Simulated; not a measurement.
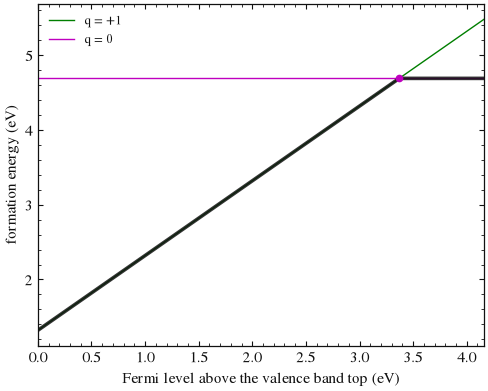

The figure shows the formation energy of each charge state against the Fermi level for interstitial (added Cu) in BN. The thick line follows the lowest charge state; the axis spans the host's computed gap.

Starting cell:
```yaml
crystal:
  lattice:
    - [1.25310, 0.72350, 3.29490]
    - [-1.25310, 0.72350, 3.29490]
    - [0.00000, -1.44690, 3.29490]
  atoms:
    - { symbol: B, position: [0.99970, 0.99970, 0.99970] }
    - { symbol: N, position: [0.33270, 0.33270, 0.33270] }
```

Computed with an electronic-structure code: charge states of a point defect in a periodic supercell, each relaxed, energies over the elements' standard states with the Fermi level at the host's valence band top, point-charge and potential alignment terms added, no band filling term, levels over that top; plane waves with PAW datasets; energies extrapolated to zero smearing. Level: PBE with D3(BJ), allowed.

- host atoms in supercell: 32
- wave cutoff: 420 eV
- k mesh: 2×2×2
- occupations: Gaussian
- smearing width: 0.01 eV
- k shift: (0.5, 0.5, 0.5) (mesh steps)
- start displacement: 0.06 Å
- defect kind: interstitial
- removed element: none
- added element: Cu
- defect place: (0.4375, 0.5, 0.625) (fraction of the host cell vector)
- host gap: 4.161 eV
- static dielectric xx yy zz: (6.6, 6.6, 3.09)

Where do the charge transition levels lie?

The stable charge changes at 3.37 eV (+1/0) above the valence band top.

Which charge is stable in p-type, intrinsic and n-type conditions?

Of the charges run, the lowest is +1 at the valence band top, +1 at mid-gap and 0 at the conduction band bottom, 4.16 eV higher.

Caveats: a crossing between the sampled k points may be missed; charged cell in a neutralising background; coarse k mesh; random start near the defect, other minima possible; small supercell; starting moments lost.

The computed values:

```json
{"charge": "+1", "formation energy with the Fermi level at the valence band top (eV)": "1.32"}
{"charge": "0", "formation energy with the Fermi level at the valence band top (eV)": "4.69"}
```

Wall time of the runs: PBE+D3(BJ) single point (32 atoms), 1.3 s on 4 threads of Intel Xeon Platinum 8259CL (Skylake/Cascade Lake); PBE+D3(BJ) relaxation (2 runs, 33 atoms), 3 to 3.8 min each on 4 threads of Arm Neoverse V1. Launch command: `dft run input.yaml --threads 4 --pin off --max-ram 10240MiB --backend cpu --events-out ev --progress --plain --runs-dir out`. This isn't a like-for-like benchmark. The machines were shared, and the program was a development build.
